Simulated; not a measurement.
**Two runs on Pt**

System: Pt (1 atom in the cell).
Method of run A: DFT PBE, scalar-relativistic, plane waves, PAW, no spin polarisation.

The structure was made by swapping elements on the sites of another compound; it need not be a known phase. Text and figures count atoms from 1; the logs count them from 0 in places.

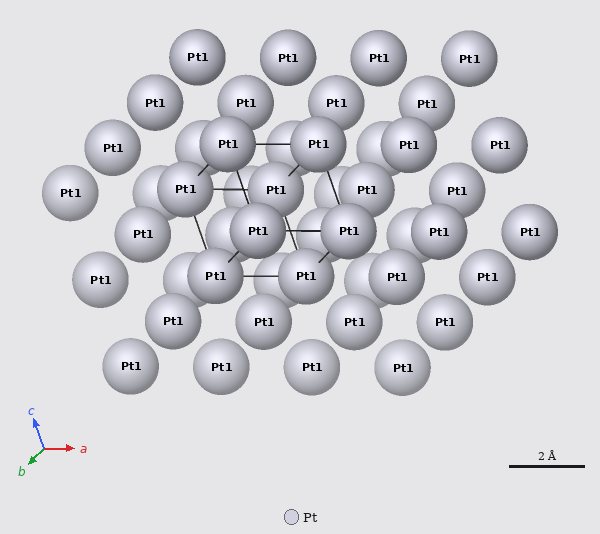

The structure (spheres-only view of the cell of the calculation, repeated 3 × 3 × 2, seen at an oblique angle; atoms are numbered from 1 in the order of the input).

**The input, run A**
```yaml
crystal:
  lattice:
    - [-1.4222955525, 1.4222955525, 1.4222955525]
    - [1.4222955525, -1.4222955525, 1.4222955525]
    - [1.4222955525, 1.4222955525, -1.4222955525]
  atoms:
    - { symbol: Pt, position: [0.0, 0.0, 0.0] }
basis:
  ecutwfc: 420
kpoints:
  mp_grid: { grid: [8, 8, 8] }
hamiltonian:
  xc: pbe
scf:
  occupations: { method: gaussian, width: 0.1 }
output:
  forces: true
  stress: true
  eigenvalues: true
```

Hardware: 1 thread of an x86-64 CPU, shared host.

**Output, shortened to warnings, some set-up lines, iterations and results (run A)**
```
Basis set: ecut = 420 eV, 225 PW (Γ), exchange–correlation on 36×36×36 points (8 copies of the dense FFT grid, shifted against one another)
Symmetry: 48 space group operations
k-points: 29 of 512
Initial density: superposition of atomic densities (neutral atoms: chi_scale 0, normalization atom), corrected by the library's trained network
[...]
SCF iter   1: F=—  HF=-12521.102877 eV  |F-HF|=—  |Δ(HF+E_count)|=         —  Δρ=7.55e-3  dr2=1.05e-3  ethr=1.77e-3  ⟨swp⟩=5.0  Hψ=2060  notcnv=0
SCF iter   2: F=—  HF=-12521.101366 eV  |F-HF|=—  |Δ(HF+E_count)|=   1.51e-3  Δρ=3.68e-3  dr2=2.51e-4  ethr=5.83e-6  ⟨swp⟩=1.8  Hψ=649  notcnv=0
SCF iter   3: F=—  HF=-12521.101095 eV  |F-HF|=—  |Δ(HF+E_count)|=   2.71e-4  Δρ=6.43e-4  dr2=3.43e-5  ethr=1.39e-6  ⟨swp⟩=2.4  Hψ=511  notcnv=0
SCF iter   4: F=—  HF=-12521.101080 eV  |F-HF|=—  |Δ(HF+E_count)|=   1.55e-5  Δρ=1.03e-4  dr2=6.09e-7  ethr=1.91e-7  ⟨swp⟩=2.1  Hψ=523  notcnv=0
SCF iter   5: F=-12521.101080 eV  HF=-12521.101080 eV  |F-HF|=1.31e-8  |Δ(HF+E_count)|=   4.08e-8  Δρ=1.81e-5  dr2=2.23e-8  ethr=3.38e-9  ⟨swp⟩=2.2  Hψ=561  notcnv=0
SCF iter   6: F=-12521.101080 eV  HF=-12521.101080 eV  |F-HF|=9.71e-10  |Δ(HF+E_count)|=   3.02e-9  Δρ=3.85e-6  dr2=1.51e-9  ethr=1.24e-10  ⟨swp⟩=2.3  Hψ=1255  notcnv=0
SCF 1 converged in 6 iterations: F = -12521.101080 eV  dr2 = 1.51e-9
SCF converged after 6 iterations
Free energy (F): -12521.101080 eV
Harris-Foulkes:  -12521.101080 eV  (|F-HF|=9.71e-10)
Internal energy: -12521.088074 eV  (E = F + TS)
E sigma→0 (E₀):  -12521.094577 eV
Entropy (-TS):   -0.013006 eV (-13.006 meV/atom)
Fermi energy:    32.748903 eV
--- Per-component energies (eV) ---
  E_band       = 18.251909
  E_kinetic    = 654.779371
  E_local      = -1103.204817  (includes V_loc(G=0)·N_el)
  E_nonlocal   = 201.839656
  E_hartree    = 433.418776
  E_xc         = -267.248175
  E_vxc        = -310.236747  (∫ρ·V_xc dr)
  E_paw        = -9456.274126  (= ΣΔE_a)
  E_vpaw       = -291.764847  (= ΣTr[D̂ρ^β])
  E_aug_tail   = 0.000217  (compensation charges beyond the density's cutoff)
  E_ewald      = -2984.398976
  E_smearing   = -0.013006  (= −TS)
  E_closure    = 0.000000  (closes the sum)
  Σ components = -12521.101080   (vs F -12521.101080, Δ=0.00e0)
--- Forces (eV/Å), atoms counted from 1 ---
  atom   1  Pt     0.00000000    -0.00000000     0.00000000
  max |Σ_I F_I| component: 2.05e-31 eV/Å
--- Stress (GPa, compression-positive) ---
      177.955291       0.000000      -0.000000
       -0.000000     177.955291       0.000000
        0.000000      -0.000000     177.955291
  P = ⅓ Tr σ = 177.9553 GPa (1779.553 kbar)
```

Run B used a changed input.

**The two runs side by side**

| quantity | run A | run B |
| --- | --- | --- |
| outcome | converged | converged |
| free energy per atom (eV) | −12521.1011 | −12521.2168 |
| energy per atom, smearing taken to zero (eV) | −12521.0946 | −12521.2160 |
| gap on the mesh (eV) | 0.00 | 0.00 |
| pressure (GPa) | 177.96 | 175.55 |
| largest force (eV/Å) | 0.000 | 0.000 |
| SCF iterations | 6 | 6 |
| irreducible k-points | 29 | 256 |
| plane waves at Γ | 225 | 225 |
| wall time (shared host) | 1 s | 3.1 s |

Which change of the input explains these differences?

The change (lines with − go, lines with + come):
```diff
-  mp_grid: { grid: [8, 8, 8] }
+  mp_grid: { grid: [20, 20, 20] }
```

The free energy of run B is 115.8 meV per atom lower, which measures how much it depends on this numerical setting. The pressure goes from 177.96 to 175.55 GPa. The number of SCF iterations is the same. The irreducible k-points go from 29 to 256.

**Output, shortened to warnings, some set-up lines, iterations and results (run B)**
```
Basis set: ecut = 420 eV, 225 PW (Γ), exchange–correlation on 36×36×36 points (8 copies of the dense FFT grid, shifted against one another)
Symmetry: 48 space group operations
k-points: 256 of 8000
Initial density: superposition of atomic densities (neutral atoms: chi_scale 0, normalization atom), corrected by the library's trained network
[...]
SCF iter   1: F=—  HF=-12521.218297 eV  |F-HF|=—  |Δ(HF+E_count)|=         —  Δρ=5.69e-3  dr2=6.48e-4  ethr=1.77e-3  ⟨swp⟩=5.0  Hψ=18286  notcnv=0
SCF iter   2: F=—  HF=-12521.217092 eV  |F-HF|=—  |Δ(HF+E_count)|=   1.21e-3  Δρ=2.85e-3  dr2=1.62e-4  ethr=3.60e-6  ⟨swp⟩=1.7  Hψ=5746  notcnv=0
SCF iter   3: F=—  HF=-12521.216854 eV  |F-HF|=—  |Δ(HF+E_count)|=   2.37e-4  Δρ=3.54e-4  dr2=1.19e-5  ethr=8.99e-7  ⟨swp⟩=2.2  Hψ=4328  notcnv=0
SCF iter   4: F=—  HF=-12521.216848 eV  |F-HF|=—  |Δ(HF+E_count)|=   6.46e-6  Δρ=7.91e-5  dr2=3.36e-7  ethr=6.62e-8  ⟨swp⟩=2.1  Hψ=4606  notcnv=0
SCF iter   5: F=-12521.216848 eV  HF=-12521.216848 eV  |F-HF|=4.80e-9  |Δ(HF+E_count)|=   4.39e-8  Δρ=1.08e-5  dr2=8.16e-9  ethr=1.87e-9  ⟨swp⟩=2.1  Hψ=4576  notcnv=0
SCF iter   6: F=-12521.216848 eV  HF=-12521.216848 eV  |F-HF|=8.17e-10  |Δ(HF+E_count)|=   1.30e-9  Δρ=3.62e-6  dr2=1.33e-9  ethr=4.53e-11  ⟨swp⟩=2.1  Hψ=10386  notcnv=0
SCF 1 converged in 6 iterations: F = -12521.216848 eV  dr2 = 1.33e-9
SCF converged after 6 iterations
Free energy (F): -12521.216848 eV
Harris-Foulkes:  -12521.216848 eV  (|F-HF|=8.17e-10)
Internal energy: -12521.215181 eV  (E = F + TS)
E sigma→0 (E₀):  -12521.216014 eV
Entropy (-TS):   -0.001667 eV (-1.667 meV/atom)
Fermi energy:    32.611429 eV
--- Per-component energies (eV) ---
  E_band       = 18.048000
  E_kinetic    = 654.738935
  E_local      = -1103.166909  (includes V_loc(G=0)·N_el)
  E_nonlocal   = 201.763217
  E_hartree    = 433.407875
  E_xc         = -267.288741
  E_vxc        = -310.289497  (∫ρ·V_xc dr)
  E_paw        = -9456.270800  (= ΣΔE_a)
  E_vpaw       = -291.815110  (= ΣTr[D̂ρ^β])
  E_aug_tail   = 0.000217  (compensation charges beyond the density's cutoff)
  E_ewald      = -2984.398976
  E_smearing   = -0.001667  (= −TS)
  E_closure    = 0.000000  (closes the sum)
  Σ components = -12521.216848   (vs F -12521.216848, Δ=0.00e0)
--- Forces (eV/Å), atoms counted from 1 ---
  atom   1  Pt     0.00000000    -0.00000000    -0.00000000
  max |Σ_I F_I| component: 1.19e-31 eV/Å
--- Stress (GPa, compression-positive) ---
      175.553747       0.000000       0.000000
        0.000000     175.553747       0.000000
       -0.000000      -0.000000     175.553747
  P = ⅓ Tr σ = 175.5537 GPa (1755.537 kbar)
```

For both runs: Spin–orbit coupling is left out, which matters for Pt. For run A: The cell is under a pressure of 178 GPa at this level, so it is not at its volume of zero pressure. For run B: The cell is under a pressure of 176 GPa at this level, so it is not at its volume of zero pressure.
